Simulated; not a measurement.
## Geometry relaxation of ZnO (part 2 of 2)

The same run, continued: ZnO (P4₂/mnm, 8 atoms in the cell); DFT PBE, scalar-relativistic, plane waves, PAW, no spin polarisation; cutoff 420 eV, 6×6×8 k-mesh, Gaussian smearing of 0.02 eV. The structure comes from a database or a generator, so it may or may not be a known phase.

Geometry of the input (Å; fractional positions):
```
5.5982  0.0000  0.0000
0.0000  5.5982  0.0000
0.0000  0.0000  3.2810
Zn 0.1819  0.1819  0.5000
Zn 0.8181  0.8181  0.5000
Zn 0.6819  0.3181  0.0000
Zn 0.3181  0.6819  0.0000
O  0.8182  0.1818  0.5000
O  0.1818  0.8182  0.5000
O  0.6818  0.6818  0.0000
O  0.3182  0.3182  0.0000
```

```
basis re-selected at this cell: Δ(F+E_penalty+E_count) = -1.289e-3 eV, ΔP = +0.018 GPa vs the last step (what re-selecting the basis moved, of the pressure what is left beyond the Pulay correction that the steps carried, after the strain that the cell walked since its last selection, with what the two solves' SCF thresholds leave and, on support functions, any second-order correction that the steps lacked; it is no measure of the basis error at this ecutwfc). This SCF's stress stands 9.31e-3 GPa from its target on what of the cell is left free (relax.cell.stress_tol is 5.00e-2 GPa) and its largest allowed force component is 4.36e-3 eV/Å (relax.f_tol is 1.00e-2 eV/Å): within both
SCF converged after 7 iterations
Free energy (F): -15547.205159 eV
Harris-Foulkes:  -15547.205159 eV  (|F-HF|=1.89e-10)
Internal energy: -15547.205159 eV  (E = F + TS)
E sigma→0 (E₀):  -15547.205159 eV
Fermi energy:    6.615627 eV
--- Per-component energies (eV) ---
  E_band       = 64.166654
  E_kinetic    = 1219.881582
  E_local      = -8444.578085  (includes V_loc(G=0)·N_el)
  E_nonlocal   = 2670.383002
  E_hartree    = 3477.864171
  E_xc         = -838.407729
  E_vxc        = -577.608630  (∫ρ·V_xc dr)
  E_paw        = -7961.218416  (= ΣΔE_a)
  E_vpaw       = -1759.647718  (= ΣTr[D̂ρ^β])
  E_aug_tail   = 0.008252  (compensation charges beyond the density's cutoff)
  E_ewald      = -5671.137935
  E_smearing   = -0.000000  (= −TS)
  E_closure    = -0.000000  (closes the sum)
  Σ components = -15547.205159   (vs F -15547.205159, Δ=0.00e0)
--- Forces (eV/Å), atoms counted from 1 ---
  atom   1  Zn    -0.00435990    -0.00435990     0.00000000
  atom   2  Zn     0.00435990     0.00435990    -0.00000000
  atom   3  Zn    -0.00435990     0.00435990     0.00000000
  atom   4  Zn     0.00435990    -0.00435990    -0.00000000
  atom   5  O      0.00303083    -0.00303083     0.00000000
  atom   6  O     -0.00303083     0.00303083    -0.00000000
  atom   7  O     -0.00303083    -0.00303083     0.00000000
  atom   8  O      0.00303083     0.00303083    -0.00000000
  max |Σ_I F_I| component: 1.13e-17 eV/Å
--- Stress (GPa, compression-positive) ---
       -0.000179      -0.000000       0.000000
       -0.000000      -0.000179      -0.000000
        0.000000      -0.000000       0.009314
  P = ⅓ Tr σ = 0.0030 GPa (0.030 kbar)
--- Band table (eV; the first three rows and the last of 50) ---
  k-point 0: bands = ["-11.5857", "-10.9265", "-10.9265", "-10.8493", "0.1594", "0.3268", "0.4446", "0.6823", "0.6823", "0.8569", "0.8569", "0.9251", "1.2764", "1.4129", "1.4129", "1.5192", "1.5800", "1.6297", "1.6771", "1.8529", "1.8529", "1.9069", "2.0455", "2.0455", "2.1940", "2.6211", "2.8923", "2.8923", "4.0369", "5.0470", "5.4223", "5.4223", "5.8014", "6.0524", "6.0524", "6.2358", "6.9955", "11.3681", "11.3681", "13.1678", "13.4854", "14.6161", "14.8156", "16.3452"]
  k-point 1: bands = ["-11.5280", "-10.8972", "-10.8972", "-10.8456", "0.3062", "0.3272", "0.4508", "0.7434", "0.7434", "0.8471", "0.8471", "0.9450", "1.3129", "1.4301", "1.4301", "1.4950", "1.5486", "1.5727", "1.6541", "1.7944", "1.8477", "1.8477", "2.0508", "2.0508", "2.5586", "2.6080", "2.9213", "2.9213", "3.6269", "4.8775", "5.1015", "5.1015", "5.5506", "5.7336", "5.9577", "5.9577", "7.8300", "11.7875", "11.7875", "13.5123", "13.6781", "14.5026", "14.6877", "16.3280"]
  k-point 2: bands = ["-11.3744", "-10.8479", "-10.8253", "-10.8253", "0.2427", "0.6213", "0.6524", "0.7840", "0.7840", "0.9290", "0.9290", "0.9938", "1.2843", "1.4056", "1.5243", "1.5243", "1.5993", "1.6047", "1.6154", "1.7277", "1.8451", "1.8451", "2.0343", "2.0343", "2.5102", "2.8626", "2.9209", "2.9209", "3.1697", "4.2567", "4.5330", "4.5330", "4.8374", "5.5150", "5.6792", "5.6792", "9.0802", "12.7361", "12.7361", "13.6166", "14.1134", "14.3419", "14.4965", "16.1674"]
  k-point 49: bands = ["-10.9686", "-10.9686", "-10.7382", "-10.7382", "0.3426", "0.3426", "0.4639", "0.4639", "0.9475", "0.9475", "1.0526", "1.0526", "1.1062", "1.1062", "1.1672", "1.1672", "1.8601", "1.8601", "1.8976", "1.8976", "1.9667", "1.9667", "2.0826", "2.0826", "2.4055", "2.4055", "2.7466", "2.7466", "4.1882", "4.1882", "4.8894", "4.8894", "4.9280", "4.9280", "4.9784", "4.9784", "11.7928", "11.7928", "12.0757", "12.0757", "13.9551", "13.9551", "14.6251", "14.6251"]
--- Relaxed structure (3 steps of the walk, 3 accepted, 1 SCFs on fresh bases) ---
  F+E_penalty+E_count = -15547.20515870 eV   max|allowed force component| = 4.360e-3 eV/Å   (the final SCF, on the basis selected at the relaxed cell)
  cell:  # Å, volume = 103.1390 Å³
    - [5.607624001311265, 1.4059914086385808e-33, -1.150683505791166e-33]
    - [1.4059914086385808e-33, 5.607624001311265, -5.178075776060246e-34]
    - [-6.744033116540664e-34, -3.034814902443299e-34, 3.2799339663725697]
  atoms:
    - { symbol: Zn, position: [0.1817697570925534, 0.1817697570925534, 0.5] }
    - { symbol: Zn, position: [0.8182302429074467, 0.8182302429074467, 0.5] }
    - { symbol: Zn, position: [0.6817697570925534, 0.31823024290744656, -1.7770178120736375e-35] }
    - { symbol: Zn, position: [0.31823024290744656, 0.6817697570925534, 5.560346057133663e-35] }
    - { symbol: O, position: [0.8183892358856761, 0.18161076411432378, 0.5] }
    - { symbol: O, position: [0.18161076411432378, 0.8183892358856761, 0.5] }
    - { symbol: O, position: [0.6816107641143239, 0.6816107641143239, 5.732315522818268e-37] }
    - { symbol: O, position: [0.3183892358856762, 0.3183892358856762, 7.910595421489116e-36] }
```

### Trajectory as extended XYZ (Å, eV, eV/Å), 4 frames, from step=1 to step=4
```
8
Lattice="5.5982 0.0000 0.0000 0.0000 5.5982 0.0000 0.0000 0.0000 3.2810" Properties=species:S:1:pos:R:3:forces:R:3 step=1 energy=-15547.20474 pressure_GPa=0.34
Zn    1.0184    1.0184    1.6405   -0.0069  -0.0069   0.0000
Zn    4.5798    4.5798    1.6405    0.0069   0.0069   0.0000
Zn    3.8175    1.7807    0.0000   -0.0069   0.0069   0.0000
Zn    1.7807    3.8175    0.0000    0.0069  -0.0069   0.0000
O     4.5802    1.0179    1.6405    0.0067  -0.0067   0.0000
O     1.0179    4.5802    1.6405   -0.0067   0.0067   0.0000
O     3.8170    3.8170    0.0000   -0.0067  -0.0067   0.0000
O     1.7811    1.7811    0.0000    0.0067   0.0067   0.0000
8
Lattice="5.6029 0.0000 0.0000 0.0000 5.6029 0.0000 0.0000 0.0000 3.2806" Properties=species:S:1:pos:R:3:forces:R:3 step=2 energy=-15547.20438 pressure_GPa=0.16
Zn    1.0188    1.0188    1.6403   -0.0065  -0.0065   0.0000
Zn    4.5841    4.5841    1.6403    0.0065   0.0065   0.0000
Zn    3.8202    1.7827    0.0000   -0.0065   0.0065   0.0000
Zn    1.7827    3.8202    0.0000    0.0065  -0.0065   0.0000
O     4.5844    1.0185    1.6403    0.0075  -0.0075   0.0000
O     1.0185    4.5844    1.6403   -0.0075   0.0075   0.0000
O     3.8199    3.8199    0.0000   -0.0075  -0.0075   0.0000
O     1.7830    1.7830    0.0000    0.0075   0.0075   0.0000
8
Lattice="5.6076 0.0000 0.0000 0.0000 5.6076 0.0000 0.0000 0.0000 3.2799" Properties=species:S:1:pos:R:3:forces:R:3 step=3 energy=-15547.20387 pressure_GPa=-0.01
Zn    1.0193    1.0193    1.6400   -0.0042  -0.0042   0.0000
Zn    4.5883    4.5883    1.6400    0.0042   0.0042   0.0000
Zn    3.8231    1.7845    0.0000   -0.0042   0.0042   0.0000
Zn    1.7845    3.8231    0.0000    0.0042  -0.0042   0.0000
O     4.5892    1.0184    1.6400    0.0030  -0.0030   0.0000
O     1.0184    4.5892    1.6400   -0.0030   0.0030   0.0000
O     3.8222    3.8222    0.0000   -0.0030  -0.0030   0.0000
O     1.7854    1.7854    0.0000    0.0030   0.0030   0.0000
8
Lattice="5.6076 0.0000 0.0000 0.0000 5.6076 0.0000 0.0000 0.0000 3.2799" Properties=species:S:1:pos:R:3:forces:R:3 step=4 energy=-15547.20516 pressure_GPa=0.00
Zn    1.0193    1.0193    1.6400   -0.0044  -0.0044   0.0000
Zn    4.5883    4.5883    1.6400    0.0044   0.0044   0.0000
Zn    3.8231    1.7845    0.0000   -0.0044   0.0044   0.0000
Zn    1.7845    3.8231    0.0000    0.0044  -0.0044   0.0000
O     4.5892    1.0184    1.6400    0.0030  -0.0030   0.0000
O     1.0184    4.5892    1.6400   -0.0030   0.0030   0.0000
O     3.8222    3.8222    0.0000   -0.0030  -0.0030   0.0000
O     1.7854    1.7854    0.0000    0.0030   0.0030   0.0000
```

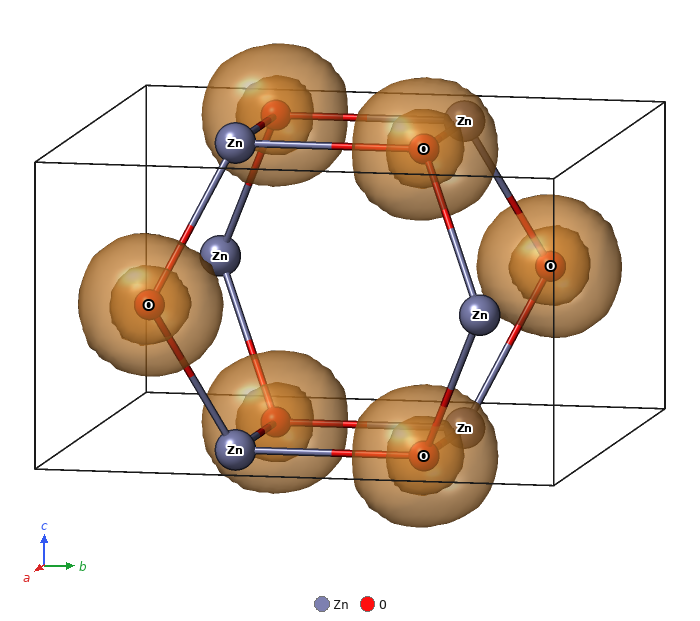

Isosurface of the electron localisation function at 0.75 (orange), seen slightly off an axis. Core shells and regions of very low density are left out. Sticks mark near contacts. The outline is the cell set on symmetry axes. Profiles from the grid: Zn–O (1.97 Å): the ELF is about 0.25 at the midpoint. Zn–O (2.04 Å): the ELF is about 0.25 at the midpoint. The fields are those of the smooth PAW valence density.

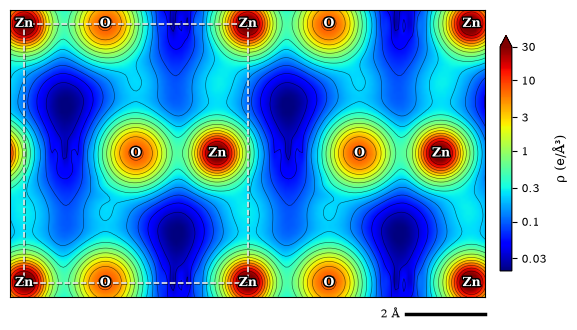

Valence pseudo-density on the (101) plane of the conventional cell. Zn–O (2.04 Å): ρ at the midpoint is about 0.51 e/Å³. Away from the nuclei the density in this plane falls to 0.02 e/Å³ at its lowest.

### Key numbers

| quantity | value |
| --- | --- |
| outcome | converged |
| space group (tolerance 0.01 Å) | P4₂/mnm (136) |
| electrons treated | 72 |
| free energy | −15547.2052 eV |
| Fermi energy | 6.616 eV |
| gap on the k-point mesh | 0.76 eV |
| pressure | 0.00 GPa |
| final volume | 103.14 Å³ |
| largest force (length of the vector) at the end | 0.006 eV/Å |
| final cell | a = 5.608 Å, b = 5.608 Å, c = 3.280 Å, α = 90.00°, β = 90.00°, γ = 90.00° |
| wall time | 63 s |
| peak memory | 0.47 GiB |
